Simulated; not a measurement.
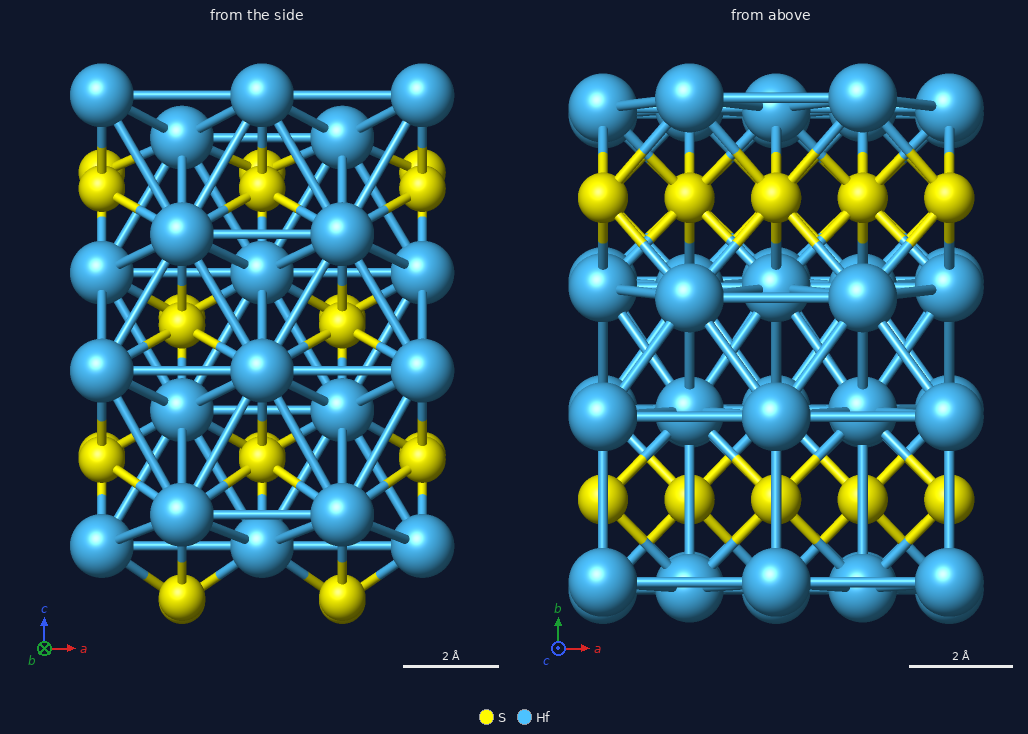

A ball-and-stick picture of a periodic slab, seen from the side and from above. The surface normal points up in side views; the vacuum is left out. 2×1 cells are drawn in the plane, with atoms at the edges repeated.

The cell holds 16 Hf, 8 S. The slab was cut from bulk Hf2S (P6_3/mmc).

Are the two faces alike, and what ends them?

The top face ends in Hf, the bottom face in S. The faces differ, so the slab can carry a dipole.

How far does the slab extend along the normal?

About 11 Å from the lowest to the highest atom.

Name the atomic layers in order from the top face down.

Twelve planes: Hf / Hf / S / Hf / Hf / S / Hf / Hf / S / Hf / Hf / S.

What is the orientation of the surface?

(1 0 0).

Electronic-structure method: unnamed code, DFT PBE, scalar-relativistic, plane waves, PAW. Parameters: plane waves up to 420 eV, a 10×3×1 mesh of k-points, Gaussian smearing of 0.1 eV, no spin polarisation.

Estimate the work function for the two faces.

3.77 eV at the top and 4.75 eV at the bottom.

The structure was taken from a structure based on an entry of the Materials Project, from which, or from its relaxed cell, a slab was cut. The atoms were relaxed in a fixed cell with DFT PBE, scalar-relativistic, plane waves, PAW.

Cost: the PBE relaxation behind this (24 atoms in its input) took 42 min of wall time on 2 threads of Intel Xeon at 2.7 GHz, with a peak memory of 4 GiB. The command was `dft run input.yaml --threads 2 --pin off --max-ram 5120MiB --backend cpu --events-out ev --progress --plain --runs-dir out`. The host was shared, and the program was a development build.
